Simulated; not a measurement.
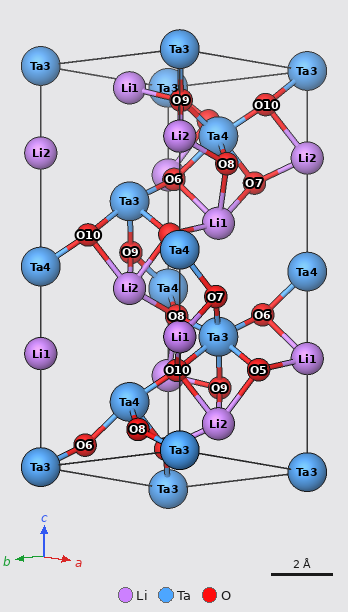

This is solid LiTaO₃ (built on the database structure type) at its r2SCAN-relaxed geometry. A ball-and-stick model of the conventional cell (3 times the calculation's cell), seen from a free direction. Lengths and directions refer to the drawn axes.

These are results of DFT, r2SCAN, plane waves, PAW, not measurements. Settings: plane-wave cutoff 500 eV; k-point mesh 6 × 6 × 6; occupations fixed; no spin polarisation.

The variant: The cell is strained by −2.0 % along c and none across it (volume −2.0 %). The atoms were relaxed with r2SCAN under that strain, and this is a single point on that geometry.

> Predict the response.

Among the bonded contacts that change: Li–O 2.037 → 2.014 Å, O–Ta 2.073 → 2.056 Å, Li–O 2.276 → 2.265 Å. The space group stays R3c (No. 161). It costs 3.8 meV per atom. Pressure: 0.0 GPa before, 3.2 GPa after. The principal stresses (compression positive) are 5.9 GPa along c and 1.8 GPa across it. The forces stay under 0.01 eV/Å.

Drawn alike, the variant:

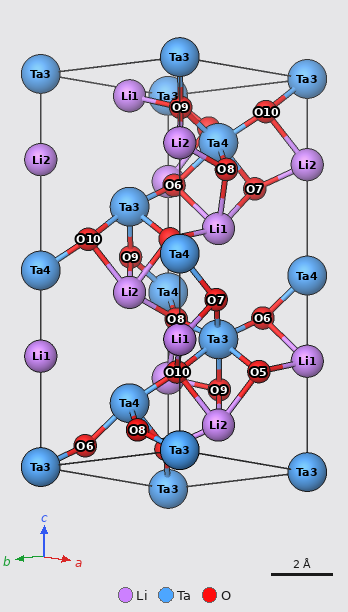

Time and hardware: of two timed runs behind this (r2SCAN single point; inputs of 10 atoms), the shorter took 12 s of wall time and the longer 13 s, on 2 threads of AMD EPYC 7R13 (Zen 3). The hosts were shared with other jobs. The program was a development build.
